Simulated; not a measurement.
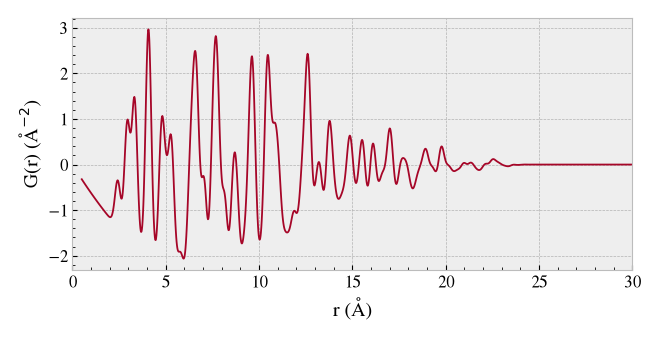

Simulated X-ray pair distribution function, G(r) = R(r)/r − 4πρ₀r, summed over the atomic distances of the structure with each pair weighted by the product of the atomic numbers (X-ray weights at Q = 0); every distance is a Gaussian of σ = 0.15 Å, for spherical particles of ThCu2P2 with the bulk structure: the bulk G(r) is multiplied by the envelope of a sphere of diameter D, 1 − 3r/2D + r³/2D³, with no surface relaxation. The number density is 0.0529 atoms per Å³. It is based on coordinates from a relaxation at fixed volume with the program, DFT PBE, scalar-relativistic, plane waves, PAW.

### Estimate the particle diameter.

About 25 Å (2.5 nm): the signal vanishes at r = D, fading from view somewhat earlier.

### Roughly how many atoms does one particle hold?

About 430 (number density 0.0529 Å⁻³ times πD³/6).

Timing: a run of the PBE fixed-volume relaxation behind this (5 atoms in its input) took 8.9 s of wall time on 4 threads of Arm Neoverse V2. The host was shared, so the time is rough. The program was a development build.
